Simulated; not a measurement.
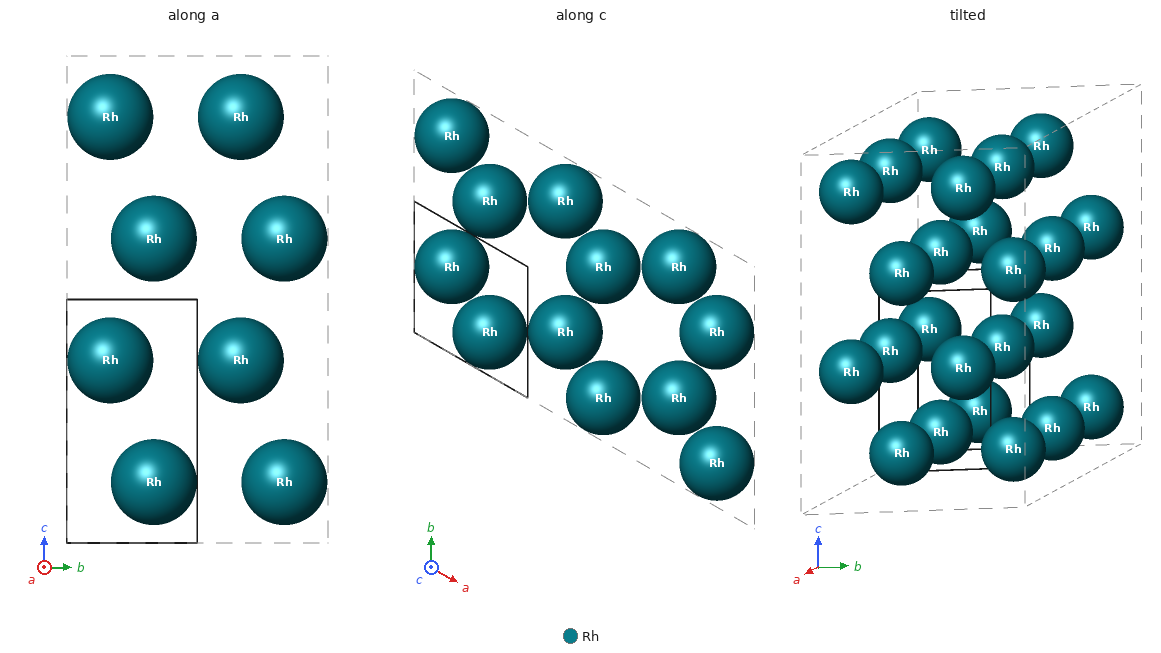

The image is a spheres-only drawing of a crystal, viewed along the a axis, along the c axis and slightly off an axis. A block of 3×2×2 cells is shown, with one conventional unit cell in solid outline.

Write a short crystallographic description.

The element is rhodium. Space group P6_3/mmc (No. 194), lattice primitive hexagonal. The structure is of the kind named hexagonal close-packed (Mg type). The cell holds two atoms. Around each Rh lie twelve Rh in an anticuboctahedral arrangement.

The structure was taken from a structure based on an entry of the Materials Project. This is the structure after a relaxation with DFT PBE, scalar-relativistic, plane waves, PAW.

Time and hardware: the PBE cell relaxation behind this (2 atoms in its input) needed 8 s of wall time on 2 threads of Arm Neoverse V1, with a peak memory of 0.34 GiB. The host was shared, so the time is rough. The program was a development build.
